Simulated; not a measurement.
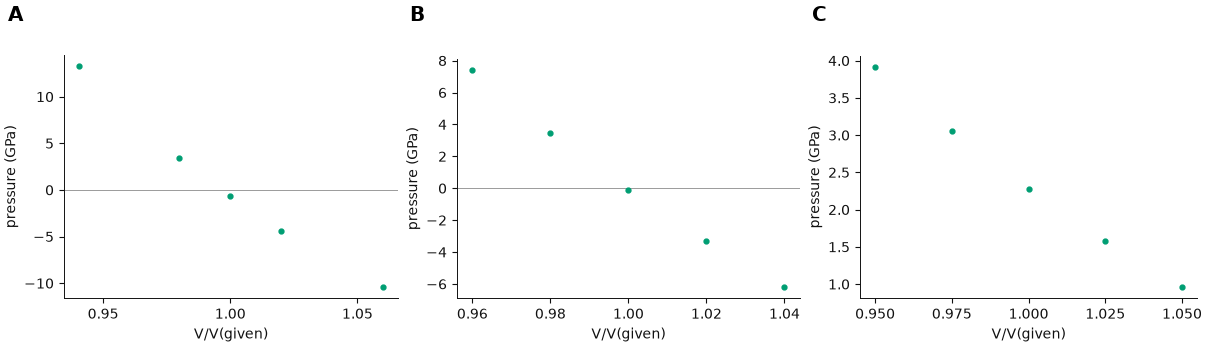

Each panel shows the pressure against V/V(given) for one of these solids: Tm, Im-3m (No. 229), 30.6 Å³/atom; YN, Fm-3m (No. 225), 14.7 Å³/atom; ZnPt, P4/mmm (No. 123), 14.2 Å³/atom.

Calculation: periodic Kohn-Sham DFT of a crystal at fixed atoms, scaled to the stated factor times the given cell; pressure positive in compression. Level: r2SCAN.

Which panel belongs to which solid?

Answer. A is ZnPt (pressure from −10.4 GPa to 13.2 GPa); B is YN (pressure from −6.2 GPa to 7.4 GPa); C is Tm (pressure from 0.957 GPa to 3.917 GPa).

For Tm, limits of the calculation: no spin-orbit coupling on heavy atoms; open f shell, the state may not be the lowest; the volumes run don't bracket the minimum of the energy, so any equilibrium value is extrapolated.

For YN, limits of the calculation: PAW files made with PBE.

For ZnPt, limits of the calculation: PAW files made with PBE; field gradient without spin-orbit coupling on heavy atoms; no gap: field gradients move with the k mesh; no spin-orbit coupling on heavy atoms; the atomic fractions, and in a volume scan the shape, are frozen while scaling, which makes layered, chain and framework solids too stiff.

Time and hardware: 15 timed runs behind this took 6.6 to 28 s of wall time each (median 12 s), on one thread of Arm Neoverse V1 (where recorded). Launch command of the longest: `dft run input.yaml --threads 1 --pin off --max-ram 2048MiB --backend cpu --events-out ev --progress --plain --runs-dir out`. Some hosts were shared, and the program was a development build.
